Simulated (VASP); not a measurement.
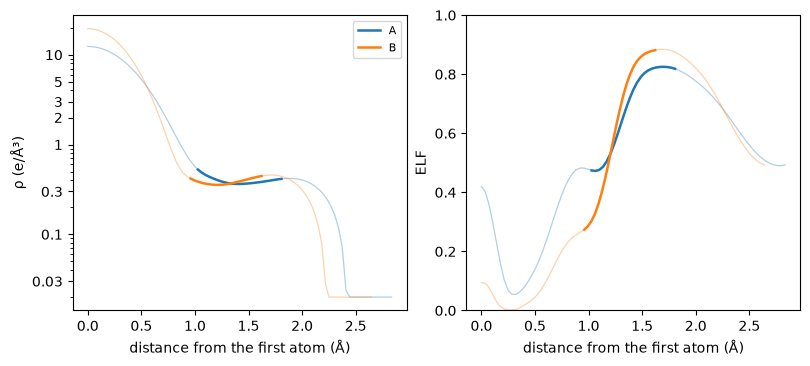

Figure. ZnSnSb2. Valence charge density (pseudo) and electron localisation function along straight lines between neighbouring atoms. Thin, pale parts lie inside the atomic spheres.

Space group I-42d; a structure from a database of computed crystals, not necessarily the ambient phase.

Method: Kohn-Sham DFT of a periodic cell, PBE, VASP PAW PBE potentials, recommended (VASP).

Core electrons are frozen (PAW), and the valence fields are smoothed inside the atomic spheres.

Q: Which curve belongs to which contact (Sn–Sb and Zn–Sb)? The first atom named is at distance zero.

A: Curve A: Sn–Sb (2.83 Å): ρ is about 0.36 e/Å³ halfway; the ELF is about 0.75 at the midpoint. Curve B: Zn–Sb (2.65 Å): the density is about 0.37 e/Å³ at the midpoint; the ELF is about 0.75 at the midpoint.

The PBE single point behind this (8 atoms in its input) took 4.8 min of wall time on one MPI rank of AMD EPYC 9R45 (Zen 5). The host was shared with other jobs, which can slow a run.
